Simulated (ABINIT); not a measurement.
# SnO: effective mass calculation (part 3 of 3)

Continued. System: SnO (P4/nmm, 4 atoms in the cell). Method: Kohn-Sham DFT of a periodic cell, PBE, PseudoDojo NC SR PBE v0.4.1 standard, no spin polarisation (ABINIT 10.8.3); cutoff 952.4 eV, 5×5×4 k-mesh, fixed occupations. The structure derives from a Materials Project entry.

Geometry of the input (Å; fractional positions):
```
3.8137  0.0000  0.0000
0.0000  3.8137  0.0000
0.0000  0.0000  4.8869
Sn 0.5000  0.0000  0.7646
Sn 0.0000  0.5000  0.2354
O  0.0000  0.0000  0.0000
O  0.5000  0.5000  0.0000
```

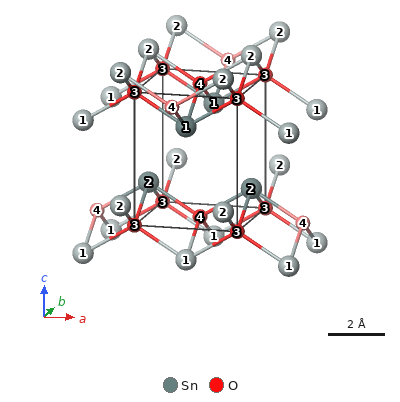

**Figure 1.** The input geometry (ball-and-stick view of the cell of the calculation, seen slightly off an axis; neighbours outside the cell are drawn fainter; atoms are numbered from 1 in the order of the input).

What the program printed, continued
```
 K-point ( 0.000, 0.000, 0.000) | band =    20
 Effective mass tensor:
     *** SADDLE POINT: TRANSPORT EQV. EFF. MASS NOT DEFINED (see WARNING above) ***
 Angular average effective mass 1/(<1/m>)=  -2.9253082233
 Angular average effective mass for Frohlich model (<m**0.5>)**2=  -5.8398192865
 Effective masses along directions: (cart. coord. / red. coord. -> eff. mass)
    1:   1.000000  0.000000  0.000000 /   1.000000  0.000000  0.000000 ->   6.1059883793
    2:   0.000000  1.000000  0.000000 /   0.000000  1.000000  0.000000 ->   6.1059883867
    3:   0.000000  0.000000  1.000000 /   0.000000  0.000000  1.000000 ->  -0.7390544603
    4:   0.707107  0.707107  0.000000 /   0.707107  0.707107  0.000000 ->   6.1059883829
    5:   0.577350  0.577350  0.577350 /   0.523997  0.523997  0.671456 ->  -2.9253082232

 K-point ( 0.400, 0.400, 0.000) | band =    21
 Effective mass tensor:
              0.5939525375              0.4240227913             -0.0000252894
              0.4240227913              0.5939524229             -0.0000112317
             -0.0000252894             -0.0000112317              0.4914081641
 Effective mass tensor eigenvalues:
              0.1699296886              0.4914081631              1.0179752728
 Angular average effective mass 1/(<1/m>)=   0.3369992398
 Angular average effective mass for Frohlich model (<m**0.5>)**2=   0.3951983932
 Effective masses along directions: (cart. coord. / red. coord. -> eff. mass)
    1:   1.000000  0.000000  0.000000 /   1.000000  0.000000  0.000000 ->   0.2912425543
    2:   0.000000  1.000000  0.000000 /   0.000000  1.000000  0.000000 ->   0.2912424987
    3:   0.000000  0.000000  1.000000 /   0.000000  0.000000  1.000000 ->   0.4914081628
    4:   0.707107  0.707107  0.000000 /   0.707107  0.707107  0.000000 ->   1.0179752702
    5:   0.577350  0.577350  0.577350 /   0.523997  0.523997  0.671456 ->   0.7500377804

 END OF EFFECTIVE MASSES SECTION

================================================================================

 ---- first-order wavefunction calculations are completed ----

 Total localisation tensor (bohr^2) in cartesian coordinates
  WARNING : still subject to testing - especially symmetries.
      direction              matrix element
   alpha     beta       real part   imaginary part
     1        1       1.4236701371   -0.0000000000
     1        2       0.0000000000    0.0000000000
     1        3       0.0000000000    0.0000000000
     2        1       0.0000000000    0.0000000000
     2        2       1.4236909505   -0.0000000000
     2        3       0.0000000000    0.0000000000
     3        1       0.0000000000    0.0000000000
     3        2       0.0000000000    0.0000000000
     3        3       1.0222170871    0.0000000000

 respfn : d/dk was computed, but no 2DTE, so no DDB output.

== END DATASET(S) ==============================================================
================================================================================

 -outvars: echo values of variables after computation  --------
            acell      7.2068394886E+00  7.2068394886E+00  9.2349277318E+00 Bohr
           etotal1    -1.9071083134E+02
           etotal3    -3.6816446273E+01
            fcart1    -0.0000000000E+00 -0.0000000000E+00 -8.6719758107E-03
                      -0.0000000000E+00 -0.0000000000E+00  8.6719758107E-03
                      -0.0000000000E+00 -0.0000000000E+00 -0.0000000000E+00
                      -0.0000000000E+00 -0.0000000000E+00 -0.0000000000E+00
           strten1    -1.2794819837E-04 -1.2794819837E-04 -8.7372195063E-05
                       0.0000000000E+00  0.0000000000E+00  0.0000000000E+00
           xangst      1.9068476087E+00  0.0000000000E+00  3.7366616506E+00
                       0.0000000000E+00  1.9068476087E+00  1.1502516461E+00
                       0.0000000000E+00  0.0000000000E+00  0.0000000000E+00
                       1.9068476087E+00  1.9068476087E+00  0.0000000000E+00
             xred      5.0000000000E-01  0.0000000000E+00  7.6462614000E-01
                       0.0000000000E+00  5.0000000000E-01  2.3537386000E-01
                       0.0000000000E+00  0.0000000000E+00  0.0000000000E+00
                       5.0000000000E-01  5.0000000000E-01  0.0000000000E+00
 Calculation completed.
```

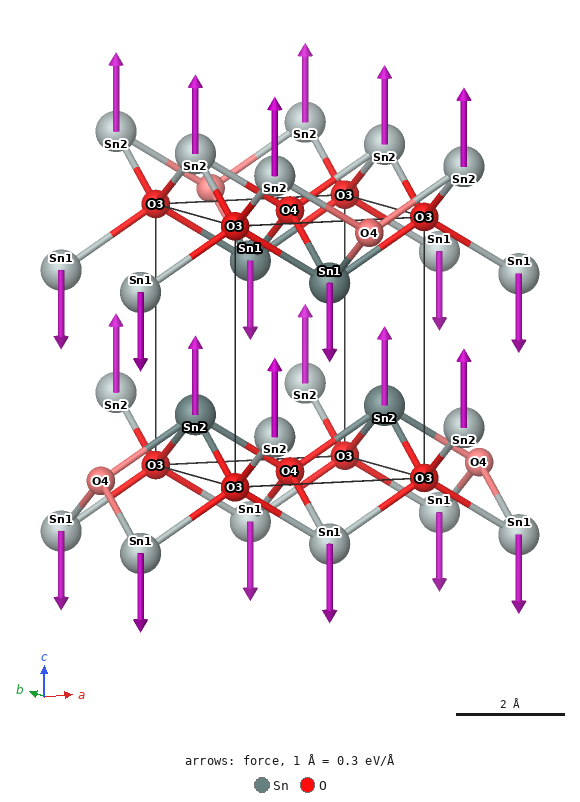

**Figure 2.** Forces on the atoms as pink arrows (ball-and-stick view of the cell of the calculation, seen slightly off an axis; neighbours outside the cell are drawn fainter; atoms are numbered from 1 in the order of the input). The largest act on Sn1, Sn2 (0.45 eV/Å). The geometry is not a stationary point of this energy.

Key numbers

- outcome: converged
- space group (tolerance 0.01 Å): P4/nmm (129)
- electrons treated: 40
- free energy: −5189.5061 eV
- Fermi energy of the self-consistent step: 5.605 eV
- pressure: 3.37 GPa
- largest force (length of the vector): 0.446 eV/Å
- wall time: 5.3 min
- peak memory: 0.49 GiB

Remarks

Points of doubt noted for this run: cutoff too low for stress; mesh point may not be the band extremum.

Hardware used: one thread of Intel Xeon at 2.5 GHz (Skylake/Cascade Lake). The host was shared with other jobs.
